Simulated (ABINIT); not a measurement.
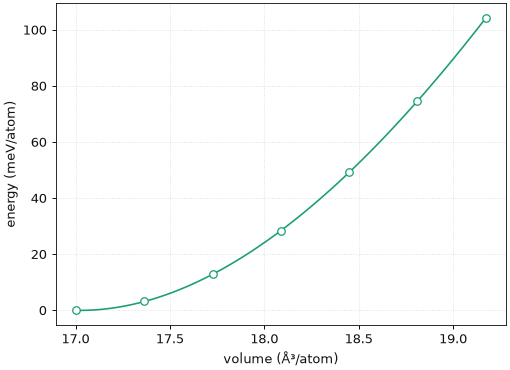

Plotted: energy against volume.

Calculation (ABINIT 10.8.3): plane-wave DFT, no spin polarisation; energies at scaled volumes of the given cell, shape and fractions fixed, counted from the fit's minimum, third-order Birch-Murnaghan fit. Level: SOGGA.

For which of these solids was it computed?
A. ZrS, Fm-3m (No. 225)
B. HfN, Fm-3m (No. 225)
C. Ta, Im-3m (No. 229)

Answer. A, ZrS: energy from 0 meV/atom to 104 meV/atom, V0 17.02 Å³/atom, B0 152 GPa. The others give: HfN, energy from 0.13 meV/atom to 55.03 meV/atom, V0 11.29 Å³/atom, B0 294 GPa; Ta, energy from 0.14 meV/atom to 75.29 meV/atom, V0 17.57 Å³/atom, B0 210 GPa.

For HfN, limits of the calculation: pressures at fixed basis lie under the slope of the energies; the cutoff is too low for a sound stress, which is left out.

For Ta, limits of the calculation: pressures at fixed basis lie under the slope of the energies; the cutoff is too low for a sound stress, which is left out.

For ZrS, limits of the calculation: the fit and the printed pressures may not fully agree, or the minimum may lie near the end of the range; pressures at fixed basis lie under the slope of the energies.

Cost: 3 timed runs behind this (SOGGA equation of state) needed 44 s to 2.7 min of wall time each, on one thread of Arm Neoverse V2. Launch command: `abinit run.abi > log 2>&1`. The hosts were shared, so the times are rough.
